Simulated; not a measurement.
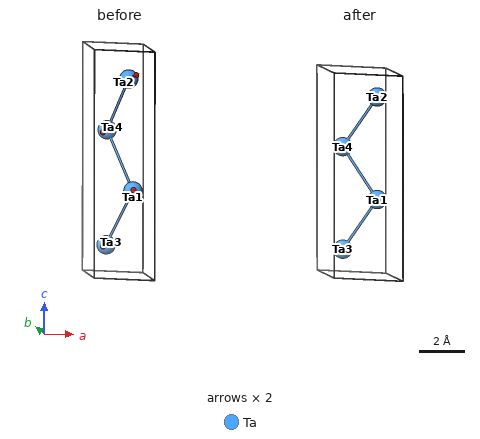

The structure of a crystal of Ta (set up in P1) before (left) and after (right) a relaxation, at one scale. The red arrows give the displacements (the part carried along by the change of the cell is left out), 2 times their true length.

Style: ball-and-stick. Shown: the cell of the calculation, slightly off an axis.

Case: all atoms moved at random, sigma 0.1 Å for each component, cell strained at random, sigma 0.01; relaxed back.

The calculation used DFT LDA, scalar-relativistic, plane waves, PAW. (plane-wave cutoff 420 eV; k-point mesh 12 × 12 × 4; occupations gaussian; smearing width 0.15 eV; no spin polarisation; cell and atoms relaxed; force threshold 0.01 eV/Å; at most 80 steps)

Describe what moved and what it gained.

Answer. The largest move relative to the cell is that of Ta2, 0.44 Å roughly along [2 3 0]. The volume changes by −3.4 %, with a 2.854 → 3.253 Å (+14.0 %), b 2.807 → 2.812 Å (+0.2 %), c 10.263 → 9.210 Å (−10.3 %), α 90.4° → 90.0°, β 89.6° → 90.0°, γ 120.1° → 125.3°. Among the contacts that change: Ta2–Ta3 4.203 → 3.250 Å, Ta2–Ta4 4.069 → 3.250 Å, Ta1–Ta3 4.059 → 3.250 Å, Ta1–Ta4 4.047 → 3.250 Å. New near contacts form: Ta1–Ta4 (4.05 → 3.25 Å). The space group (tolerance 0.01 Å) goes from P1 (No. 1) to Fmmm (No. 69). Over 9 accepted moves (11 points after the start) the energy falls by 324 meV per atom. The largest force component goes from 1.4 to 0.00055 eV/Å. The pressure goes from −0.65 to 0.01 GPa. The line search rejected the trial step at point 1 of the run, counted from 0. The SCF was repeated once at an unchanged geometry on a basis and grid sized afresh for the cell, which shifted the energy by 0.7 meV per atom at most.

Time and hardware: the LDA cell relaxation behind this (4 atoms in its input) took 2.9 min (wall time) on one thread of AMD EPYC 9R45 (Zen 5), with a peak memory of 0.79 GiB. Launch command: `dft run input.yaml --threads 1 --pin off --max-ram 2560MiB --backend cpu --events-out ev --progress --plain --runs-dir out`. The host was shared, so the time is rough. The program was a development build.
